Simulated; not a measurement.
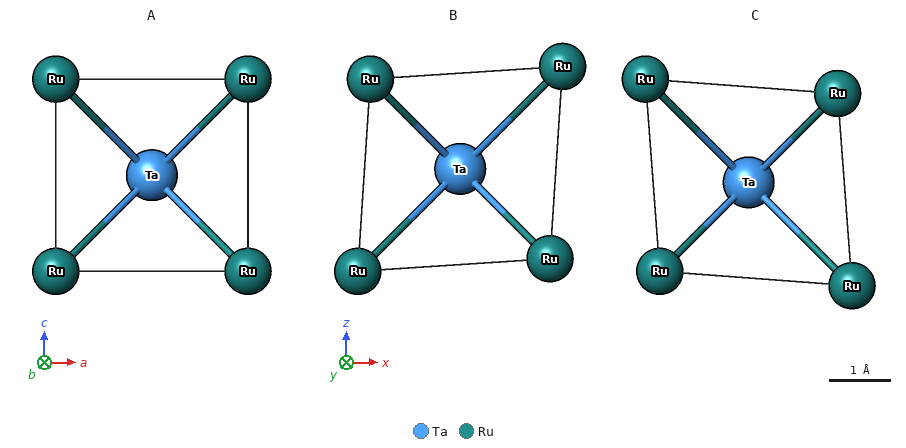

A scan of crystalline TaRu (Pm-3m): the cell is strained in shear in the xz plane, with the atoms kept at their fractional coordinates. x, y and z are the Cartesian axes of the input. A ball-and-stick model of the cell of the calculation, seen along the b axis.

These are results of an electronic-structure code, DFT r2SCAN, scalar-relativistic, plane waves, PAW, not measurements. Settings: plane-wave cutoff 500 eV; k-point mesh 16 × 16 × 16; occupations gaussian; smearing width 0.15 eV; no spin polarisation. Energies (free energies at the smearing named) are counted from the cell as listed in its source, which wasn't relaxed.

> Order these geometries by energy, lowest first.

Lowest first: A (the strain 0.00, 0.0 meV/atom), B (the strain 0.1312, 62.7 meV/atom), C (the strain −0.15, 83.0 meV/atom). Over the whole scan: the lowest computed point lies at the strain 0.00 (0.0 meV/atom). At the ends of the scan the energy is 83.0 meV/atom (−0.15) and 83.0 meV/atom (0.15). The unrelaxed reference is under a pressure of −7.6 GPa. The distortion takes the space group from Pm-3m to Cmmm. At the strain −0.15 the cell of the drawing goes a 3.187 → 3.196 Å, c 3.187 → 3.196 Å, β 90.0° → 98.6°.

Timing: 9 of the runs behind this (r2SCAN single point; inputs of 2 atoms) took 6.6 to 31 s of wall time each (median 26 s), on one thread of Intel Xeon 6975P-C (Granite Rapids) or Intel Xeon Platinum 8488C (Sapphire Rapids). The hosts were shared with other jobs. The program was a development build.
